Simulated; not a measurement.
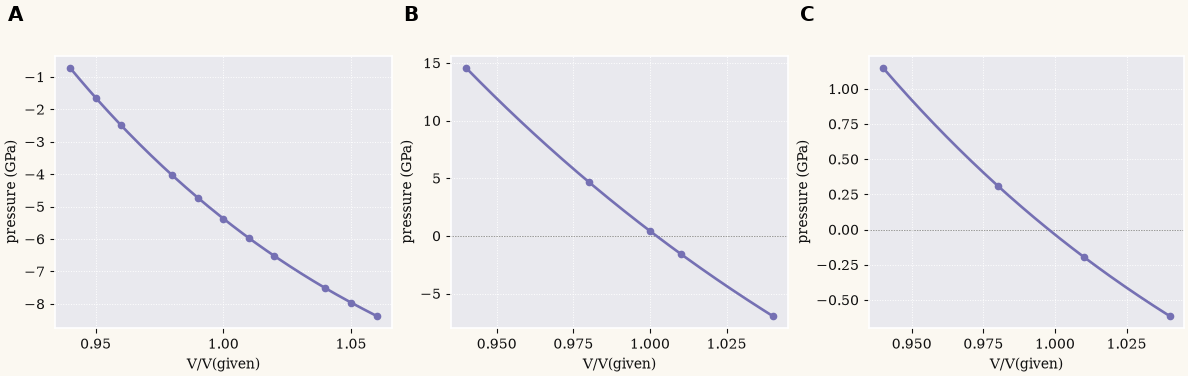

Each panel shows the pressure against V/V(given) for one of these solids: AlN, P6_3mc (No. 186), 10.4 Å³/atom; RbCl, Fm-3m (No. 225), 35.1 Å³/atom; Zn, P6_3/mmc (No. 194), 15.2 Å³/atom.

Method: periodic Kohn-Sham DFT of a crystal at fixed atoms, scaled to the stated factor times the given cell; pressure positive in compression. Level: PBEsol.

Match the panels to the solids.

A is Zn (pressure from −8.373 GPa to −0.726 GPa); B is AlN (pressure from −6.9 GPa to 14.6 GPa); C is RbCl (pressure from −0.614 GPa to 1.148 GPa).

For AlN, limits of the calculation: the atomic fractions, and in a volume scan the shape, are frozen while scaling, which makes layered, chain and framework solids too stiff.

For Zn, limits of the calculation: no gap: field gradients move with the k mesh; the volumes run don't bracket the minimum of the energy, so any equilibrium value is extrapolated; the atomic fractions, and in a volume scan the shape, are frozen while scaling, which makes layered, chain and framework solids too stiff.

Cost: 20 timed runs behind this (inputs of 2 to 4 atoms) needed 2.2 to 27 s of wall time each (median 13 s), on one thread of Arm Neoverse V1 or Arm Neoverse V2. The hosts were shared with other jobs. The program was a development build.
